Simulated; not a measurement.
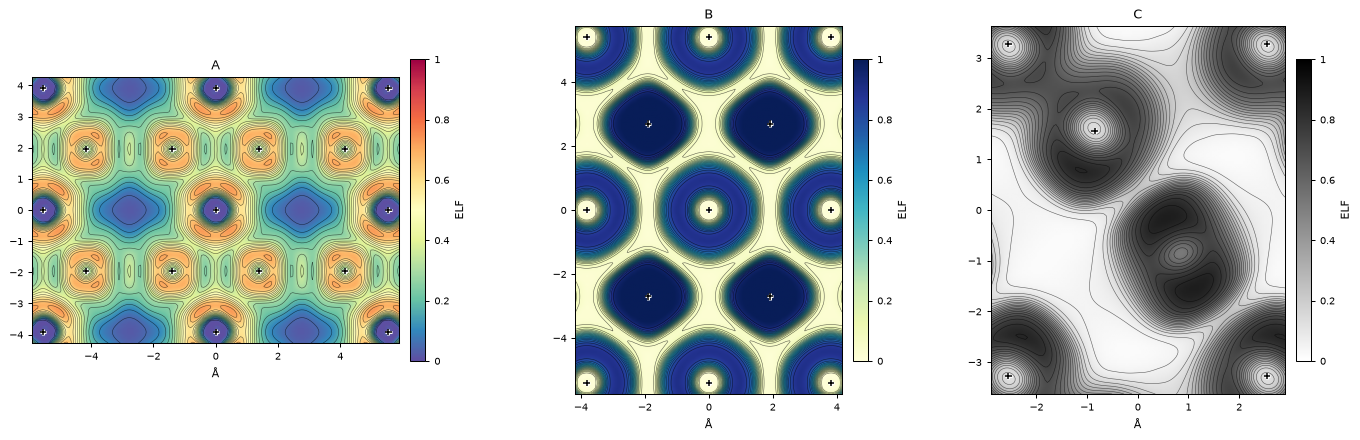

The electron localisation function of 3 systems, each on a plane through atoms (crosses mark nuclei in the plane).

Method: DFT, r2SCAN, PAW with the program's default frozen-core files, scalar-relativistic; relaxation of cell and atoms.

System 1: Se, the (110) plane of the conventional cell. Space group P3₁21; computed pressure about 10 GPa in this cell.

System 2: CsH, the (101) plane of the conventional cell. Space group Pm-3m; a structure from a database of computed crystals, not necessarily the ambient phase.

```
CELL_PARAMETERS angstrom
3.81841 0.00000 0.00000
0.00000 3.81841 0.00000
0.00000 0.00000 3.81841
ATOMIC_POSITIONS crystal
Cs 0.00000 0.00000 0.00000
H 0.50000 0.50000 0.50000
```

System 3: PIr2, the (101) plane of the conventional cell. Space group Fm-3m; computed without spin polarisation.

```xyz
12
Lattice="5.5477 0.0000 0.0000 0.0000 5.5477 0.0000 0.0000 0.0000 5.5477" Properties=species:S:1:pos:R:3 pbc="T T T"
P     2.7738    0.0000    2.7738
P     0.0000    0.0000    0.0000
P     0.0000    2.7738    2.7738
P     2.7738    2.7738    0.0000
Ir    4.1608    1.3869    4.1608
Ir    1.3869    1.3869    1.3869
Ir    1.3869    4.1608    4.1608
Ir    4.1608    4.1608    1.3869
Ir    1.3869    1.3869    4.1608
Ir    4.1608    1.3869    1.3869
Ir    4.1608    4.1608    4.1608
Ir    1.3869    4.1608    1.3869
```

Q: Match each panel to its system.

A: Panel A is system 3, PIr2: the plane holds P and Ir. P–Ir (2.40 Å): the ELF peaks at about 0.75 in the valence shell of P, 0.8 Å from its nucleus, and is about 0.45 at the midpoint. Panel B is system 2, CsH: the plane holds Cs and H. Cs–H (3.31 Å): the ELF climbs to about 1 towards the hydrogen. Panel C is system 1, Se: the plane holds Se. Se–Se (2.42 Å): the ELF peaks at about 0.70 between the atoms.

Time and hardware: 3 timed runs behind this (r2SCAN relaxation; inputs of 2 to 3 atoms) needed 6.3 to 56 s of wall time each, on one thread of Intel Xeon 6975P-C (Granite Rapids). Launch command: `dft run input.yaml --threads 1 --pin off --max-ram 3072MiB --backend cpu --events-out ev --progress --plain --runs-dir out`. The hosts were shared, so the times are rough. The program was a development build.
